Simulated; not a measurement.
# AlGaN2 (P3m1): a series of runs

Runs on AlGaN2. Level: PBEsol. Tasks: single point, equation of state.

Program: an electronic-structure code. These are calculated values, not measurements. Logs are shortened: lines on timing, memory, paths and dates and some standing lists are left out, and cuts for length are marked.

### Step 1. The crystal as given

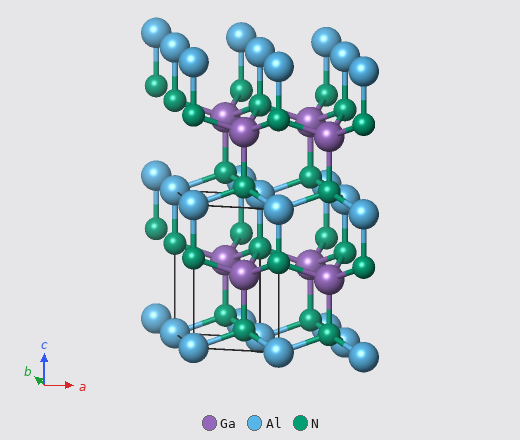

The structure, seen slightly off an axis (gallium purple, aluminium blue, nitrogen teal).

The cell comes from a database or a generator and needn't be the stable form of this composition.

### Step 2. Single point, PBEsol, 10.26 Å³/atom (volume scaled by 0.94)

input.yaml reads:

```yaml
crystal:
  lattice:
    - [3.0810751861, 0.0, 0.0]
    - [-1.540537593, 2.6682893821, 0.0]
    - [0.0, 0.0, 4.9928462955]
  atoms:
    - { symbol: Ga, position: [0.6666666667, 0.3333333333, 0.49717421] }
    - { symbol: Al, position: [0.0, 0.0, 0.99926377] }
    - { symbol: "N", position: [0.0, 0.0, 0.62815839] }
    - { symbol: "N", position: [0.6666666667, 0.3333333333, 0.11180364] }
hamiltonian:
  xc: pbesol
  pseudopotentials: { kind: paw }
kpoints:
  mp_grid: { grid: [10, 10, 5] }
scf:
  occupations: { method: fermi_dirac, width: 0.05 }
output:
  forces: true
  stress: true
  eigenvalues: true
  write_density: true
  write_potential: true
  elf: true
  volumetric_format: npy
```

Potentials or basis: built-in PAW.

Command:

```bash
$ dft run input.yaml --threads 2 --pin off --max-ram 5632MiB --backend cpu --events-out ev --progress --plain --runs-dir out
```

What it wrote:

```text
Warning: RAYON_NUM_THREADS=2 ignored (pool sized by the plan → 2); use --threads N
Engine: dft, x86_64-unknown-linux-gnu
Pseudopotentials: kind: paw
Pseudopotential: Ga, paw, valence charge 13, recommended cutoff 420 eV (normal), Ga.paw
Pseudopotential: Al, paw, valence charge 3, recommended cutoff 420 eV (normal), Al.paw
Pseudopotential: N, paw, valence charge 5, recommended cutoff 420 eV (normal), N.paw
Functional definition: PBEsol
  exchange = pbesol_x
  correlation = pbesol_c
Crystal: 4 atoms, lattice volume = 41.047 Å³
Basis set: ecut = 420 eV, 785 PW (Γ), exchange–correlation on 48×48×72 points (8 copies of the dense FFT grid, shifted against one another)
Bands: 17, of which v1, the nominal top of the filled ones, is band 13 counted from 1 (12 counted from 0)
Symmetry: 6 space group operations
Space group: P3m1 (ITA 156), of the structure as read, at distance tolerance 3.4e-5 Å
k-points: 58 of 500 (time reversal used)
Non-local potential: Ga, projectors of the file, l = 0: 2, l = 1: 2, l = 2: 3, l = 3: 1
Non-local potential: Al, projectors of the file, l = 0: 2, l = 1: 2, l = 2: 1
Non-local potential: N, projectors of the file, l = 0: 2, l = 1: 2, l = 2: 1
PAW form: soft (Blöchl's): semilocal exchange-correlation on the pseudo side does not see the compensation charge
PAW frozen core: Ga, regenerated for the run's functional, and the local potential with it (the file was generated under x = pbe(κ = 0.804, μ = 0.2195149727645171), c = pbe(β = 0.06672455060314922))
PAW frozen core: Al, regenerated for the run's functional, and the local potential with it (the file was generated under x = pbe(κ = 0.804, μ = 0.2195149727645171), c = pbe(β = 0.06672455060314922))
PAW frozen core: N, regenerated for the run's functional, and the local potential with it (the file was generated under x = pbe(κ = 0.804, μ = 0.2195149727645171), c = pbe(β = 0.06672455060314922))
PAW one-centre angular grid: Ga, 590 points (default); XC on 64 Gauss nodes
PAW one-centre angular grid: Al, 110 points (default); XC on 64 Gauss nodes
PAW one-centre angular grid: N, 110 points (default); XC on 64 Gauss nodes
Initial density: superposition of atomic densities (neutral atoms: chi_scale 0, normalization atom), corrected by the library's trained network
Initial wavefunctions: pseudopotential atomic-orbital guess
Functional: x = pbesol(κ = 0.804, μ = 0.12345679012345678), c = pbesol(β = 0.046)
SCF iter   1: F=—  HF=-5028.682815 eV  |F-HF|=—  |Δ(HF+E_count)|=         —  Δρ=1.19e-2  dr2=5.99e-2  ethr=1.77e-3  ⟨swp⟩=5.2  Hψ=4986  notcnv=0
preconditioner: auto → none  [insulator: Δε(μ)=3.204 eV  Ē_g=15.963 eV  σ=0.050 eV  W_gap=1.00  n_scr=10 (ndim 8)  ℏωp=29.6 eV  f_vac=0.000  D(μ)=0.00/eV (n_scr^D=0)  ε∞_Penn≈4.4]
SCF iter   2: F=—  HF=-5028.665502 eV  |F-HF|=—  |Δ(HF+E_count)|=   1.73e-2  Δρ=2.02e-3  dr2=2.08e-3  ethr=2.31e-4  ⟨swp⟩=2.7  Hψ=2144  notcnv=0
SCF iter   3: F=—  HF=-5028.664897 eV  |F-HF|=—  |Δ(HF+E_count)|=   6.05e-4  Δρ=6.93e-4  dr2=1.08e-4  ethr=7.99e-6  ⟨swp⟩=2.0  Hψ=1324  notcnv=0
SCF iter   4: F=—  HF=-5028.664884 eV  |F-HF|=—  |Δ(HF+E_count)|=   1.29e-5  Δρ=1.55e-4  dr2=7.02e-6  ethr=4.14e-7  ⟨swp⟩=2.1  Hψ=1699  notcnv=0
SCF iter   5: F=—  HF=-5028.664796 eV  |F-HF|=—  |Δ(HF+E_count)|=   8.81e-5  Δρ=5.18e-5  dr2=5.48e-7  ethr=2.70e-8  ⟨swp⟩=2.0  Hψ=1739  notcnv=0
SCF iter   6: F=-5028.664796 eV  HF=-5028.664796 eV  |F-HF|=6.67e-8  |Δ(HF+E_count)|=   4.69e-9  Δρ=9.31e-6  dr2=6.88e-8  ethr=3.85e-10  ⟨swp⟩=9.0  Hψ=7304  notcnv=0
SCF 1 converged in 6 iterations: F = -5028.664796 eV  dr2 = 6.88e-8
SCF converged after 6 iterations
Free energy (F): -5028.664796 eV
Harris-Foulkes:  -5028.664796 eV  (|F-HF|=6.67e-8)
Internal energy: -5028.664796 eV  (E = F + TS)
E sigma→0 (E₀):  -5028.664796 eV
Fermi energy:    10.944189 eV
--- Per-component energies (eV) ---
  E_band       = 17.958899
  E_kinetic    = 410.985001
  E_local      = -2509.849781  (includes V_loc(G=0)·N_el)
  E_nonlocal   = 532.101236
  E_hartree    = 1144.434270
  E_xc         = -230.273767
  E_vxc        = -243.762790  (∫ρ·V_xc dr)
  E_paw        = -2654.010663  (= ΣΔE_a)
  E_vpaw       = -460.377599  (= ΣTr[D̂ρ^β])
  E_aug_tail   = 0.000097  (compensation charges beyond the density's cutoff)
  E_ewald      = -1722.989503
  E_core_change = 0.938314  (= ΣΔE_core)
  E_smearing   = -0.000000  (= −TS)
  E_closure    = -0.000000  (closes the sum)
  Σ components = -5028.664796   (vs F -5028.664796, Δ=0.00e0)
--- Forces (eV/Å), atoms counted from 1 ---
  atom   1  Ga     0.00000000     0.00000000    -0.06048265
  atom   2  Al     0.00000000     0.00000000     0.09922581
  atom   3  N      0.00000000     0.00000000    -0.12480528
  atom   4  N      0.00000000     0.00000000     0.08591557
  max |Σ_I F_I| component: 1.47e-4 eV/Å
--- Stress (GPa, compression-positive) ---
       14.048023       0.000000      -0.000000
        0.000000      14.048023      -0.000000
       -0.000000      -0.000000      13.712711
  P = ⅓ Tr σ = 13.9363 GPa (139.363 kbar)
--- Band table (eV; the first three rows and the last of 58) ---
  k-point 0: bands = ["-6.8708", "-5.3622", "-3.9604", "-3.9604", "-3.6304", "-3.6304", "-2.8669", "2.2433", "8.0695", "8.0695", "9.1274", "9.2735", "9.2735", "12.5390", "15.1955", "19.2767", "20.1327"]
  k-point 1: bands = ["-6.7347", "-5.4464", "-3.9605", "-3.9605", "-3.6310", "-3.6310", "-3.1696", "2.9077", "8.1303", "8.1303", "8.2343", "9.2082", "9.2082", "13.2572", "15.2793", "19.0321", "20.0828"]
  k-point 2: bands = ["-6.4084", "-5.6973", "-3.9607", "-3.9607", "-3.6320", "-3.6320", "-3.5805", "4.3657", "6.5898", "8.2483", "8.2483", "9.0821", "9.0821", "14.3432", "15.3277", "18.6165", "19.4056"]
  k-point 57: bands = ["-5.5359", "-4.6027", "-3.8457", "-3.7383", "-3.6588", "-3.0563", "-1.9615", "2.9088", "3.9935", "4.7371", "5.4817", "7.6472", "7.9771", "15.6349", "16.2817", "16.9717", "17.5163"]
```

Wall time 5.8 s (2 threads of Intel Xeon at 2.50GHz (Skylake/Cascade Lake), shared host); peak memory 0.39 GiB.

What came out:

```
Free energy            : -5028.6648 eV
Pressure               : 13.9 GPa
Largest force          : 0.125 eV/Å
Band gap on the k mesh : 3.27 eV, direct
```

Caveat: odd divisions of the mesh miss points on the zone boundary, where band edges often lie, so the gap on the mesh can be too wide; the pressure holds a Pulay correction of +0.5 GPa for the finite cutoff.

### Step 3. Single point, PBEsol, 10.48 Å³/atom (volume scaled by 0.96)

Changes to input.yaml since step 2:

```diff
@@ -2,5 +2,5 @@
   lattice:
-    - [3.0810751861, 0.0, 0.0]
-    - [-1.540537593, 2.6682893821, 0.0]
-    - [0.0, 0.0, 4.9928462955]
+    - [3.1027736136, 0.0, 0.0]
+    - [-1.5513868068, 2.6870807715, 0.0]
+    - [0.0, 0.0, 5.0280083434]
   atoms:
@@ -21,5 +21 @@
   eigenvalues: true
-  write_density: true
-  write_potential: true
-  elf: true
-  volumetric_format: npy
```

Potentials or basis: built-in PAW.

Command:

```bash
$ dft run input.yaml --threads 2 --pin off --max-ram 5632MiB --backend cpu --events-out ev --progress --plain --runs-dir out
```

Run time: 4.5 s. Hardware: 2 threads of Intel Xeon at 2.50GHz (Skylake/Cascade Lake), shared host; peak memory 0.38 GiB.

It converged, with:

- Free energy: -5028.7266 eV
- Pressure: 8.9 GPa
- Largest force: 0.130 eV/Å
- Band gap on the k mesh: 3.11 eV, direct

Caveat: odd divisions of the mesh miss points on the zone boundary, where band edges often lie, so the gap on the mesh can be too wide; the pressure holds a Pulay correction of +0.5 GPa for the finite cutoff.

### Step 4. Single point, PBEsol, 10.70 Å³/atom (volume scaled by 0.98)

Changes to input.yaml since step 3:

```diff
@@ -2,5 +2,5 @@
   lattice:
-    - [3.1027736136, 0.0, 0.0]
-    - [-1.5513868068, 2.6870807715, 0.0]
-    - [0.0, 0.0, 5.0280083434]
+    - [3.1241727286, 0.0, 0.0]
+    - [-1.5620863642, 2.7056129487, 0.0]
+    - [0.0, 0.0, 5.0626853588]
   atoms:
@@ -21 +21,5 @@
   eigenvalues: true
+  write_density: true
+  write_potential: true
+  elf: true
+  volumetric_format: npy
```

Command:

```bash
$ dft run input.yaml --threads 2 --pin off --max-ram 5632MiB --backend cpu --events-out ev --progress --plain --runs-dir out
```

It took 5.6 s on 2 threads of Intel Xeon at 2.50GHz (Skylake/Cascade Lake), shared host; peak memory 0.39 GiB.

It converged, with:

| Quantity | Value |
| --- | --- |
| Free energy | -5028.7622 eV |
| Pressure | 4.3 GPa |
| Largest force | 0.134 eV/Å |
| Band gap on the k mesh | 2.96 eV, direct |

Caveat: odd divisions of the mesh miss points on the zone boundary, where band edges often lie, so the gap on the mesh can be too wide; the pressure holds a Pulay correction of +0.5 GPa for the finite cutoff.

### Step 5. Single point, PBEsol, 10.92 Å³/atom

Changes to input.yaml since step 4:

```diff
@@ -2,5 +2,5 @@
   lattice:
-    - [3.1241727286, 0.0, 0.0]
-    - [-1.5620863642, 2.7056129487, 0.0]
-    - [0.0, 0.0, 5.0626853588]
+    - [3.1452826441, 0.0, 0.0]
+    - [-1.572641322, 2.7238946718, 0.0]
+    - [0.0, 0.0, 5.09689373]
   atoms:
@@ -21,5 +21 @@
   eigenvalues: true
-  write_density: true
-  write_potential: true
-  elf: true
-  volumetric_format: npy
```

Command:

```bash
$ dft run input.yaml --threads 2 --pin off --max-ram 5632MiB --backend cpu --events-out ev --progress --plain --runs-dir out
```

It took 4.1 s on 2 threads of Intel Xeon at 2.50GHz (Skylake/Cascade Lake), shared host; peak memory 0.38 GiB.

The run converged. Its results:

```
Free energy            : -5028.7742 eV
Pressure               : 0.2 GPa
Largest force          : 0.136 eV/Å
Band gap on the k mesh : 2.82 eV, direct
```

Caveat: odd divisions of the mesh miss points on the zone boundary, where band edges often lie, so the gap on the mesh can be too wide; the pressure holds a Pulay correction of +0.5 GPa for the finite cutoff.

### Step 6. Single point, PBEsol, 11.14 Å³/atom (volume scaled by 1.02)

Changes to input.yaml since step 5:

```diff
@@ -2,5 +2,5 @@
   lattice:
-    - [3.1452826441, 0.0, 0.0]
-    - [-1.572641322, 2.7238946718, 0.0]
-    - [0.0, 0.0, 5.09689373]
+    - [3.1661129375, 0.0, 0.0]
+    - [-1.5830564687, 2.7419342351, 0.0]
+    - [0.0, 0.0, 5.1306489768]
   atoms:
@@ -21 +21,5 @@
   eigenvalues: true
+  write_density: true
+  write_potential: true
+  elf: true
+  volumetric_format: npy
```

Potentials or basis: built-in PAW.

Command:

```bash
$ dft run input.yaml --threads 2 --pin off --max-ram 5632MiB --backend cpu --events-out ev --progress --plain --runs-dir out
```

It took 5.7 s on 2 threads of Intel Xeon at 2.50GHz (Skylake/Cascade Lake), shared host; peak memory 0.39 GiB.

It converged, with:

```yaml
Free_energy: -5028.7646 eV
Pressure: -3.6 GPa
Largest_force: 0.136 eV/Å
Band_gap_on_the_k_mesh: 2.67 eV, direct
```

Caveat: odd divisions of the mesh miss points on the zone boundary, where band edges often lie, so the gap on the mesh can be too wide; the pressure holds a Pulay correction of +0.5 GPa for the finite cutoff.

### Step 7. Single point, PBEsol, 11.35 Å³/atom (volume scaled by 1.04)

Changes to input.yaml since step 6:

```diff
@@ -2,5 +2,5 @@
   lattice:
-    - [3.1661129375, 0.0, 0.0]
-    - [-1.5830564687, 2.7419342351, 0.0]
-    - [0.0, 0.0, 5.1306489768]
+    - [3.1866726885, 0.0, 0.0]
+    - [-1.5933363442, 2.7597395017, 0.0]
+    - [0.0, 0.0, 5.1639658128]
   atoms:
@@ -21,5 +21 @@
   eigenvalues: true
-  write_density: true
-  write_potential: true
-  elf: true
-  volumetric_format: npy
```

Command:

```bash
$ dft run input.yaml --threads 2 --pin off --max-ram 5632MiB --backend cpu --events-out ev --progress --plain --runs-dir out
```

Run time: 4.5 s. Hardware: 2 threads of Intel Xeon at 2.50GHz (Skylake/Cascade Lake), shared host; peak memory 0.39 GiB.

Results (log left out):

* Free energy: -5028.7359 eV
* Pressure: -6.9 GPa
* Largest force: 0.135 eV/Å
* Band gap on the k mesh: 2.53 eV, direct

Caveat: odd divisions of the mesh miss points on the zone boundary, where band edges often lie, so the gap on the mesh can be too wide; the pressure holds a Pulay correction of +0.5 GPa for the finite cutoff.

### Step 8. Single point, PBEsol, 11.57 Å³/atom (volume scaled by 1.06)

Changes to input.yaml since step 7:

```diff
@@ -2,5 +2,5 @@
   lattice:
-    - [3.1866726885, 0.0, 0.0]
-    - [-1.5933363442, 2.7597395017, 0.0]
-    - [0.0, 0.0, 5.1639658128]
+    - [3.2069705141, 0.0, 0.0]
+    - [-1.603485257, 2.7773179343, 0.0]
+    - [0.0, 0.0, 5.1968582016]
   atoms:
```

Command:

```bash
$ dft run input.yaml --threads 2 --pin off --max-ram 5632MiB --backend cpu --events-out ev --progress --plain --runs-dir out
```

It took 4.5 s on 2 threads of Intel Xeon at 2.50GHz (Skylake/Cascade Lake), shared host; peak memory 0.39 GiB.

The run converged. Its results:

* Free energy: -5028.6897 eV
* Pressure: -10.0 GPa
* Largest force: 0.132 eV/Å
* Band gap on the k mesh: 2.40 eV, direct

Caveat: odd divisions of the mesh miss points on the zone boundary, where band edges often lie, so the gap on the mesh can be too wide; the pressure holds a Pulay correction of +0.5 GPa for the finite cutoff.

### Step 9. Equation of state, PBEsol

Potentials or basis: built-in PAW.

This step only gathers the single runs of the series.

What came out:

* Equilibrium volume: 10.93 Å³/atom
* Bulk modulus at fixed shape and positions: 195 GPa
* Pressure derivative of the bulk modulus: 4.1

Energy against volume, from the lowest point:
```csv
volume (Å³/atom),energy (meV/atom)
10.262,27.36
10.480,11.90
10.698,3.01
10.917,0.00
11.135,2.40
11.353,9.57
11.572,21.14
```

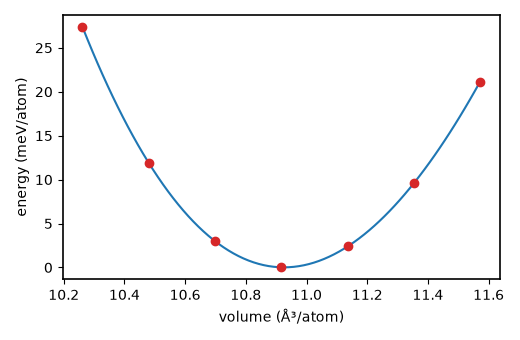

Energy against volume with the fitted curve.

Caveat: the cell was scaled at fixed shape and fractional positions, which overstates the stiffness of a crystal with free parameters, most of all of layers and chains.
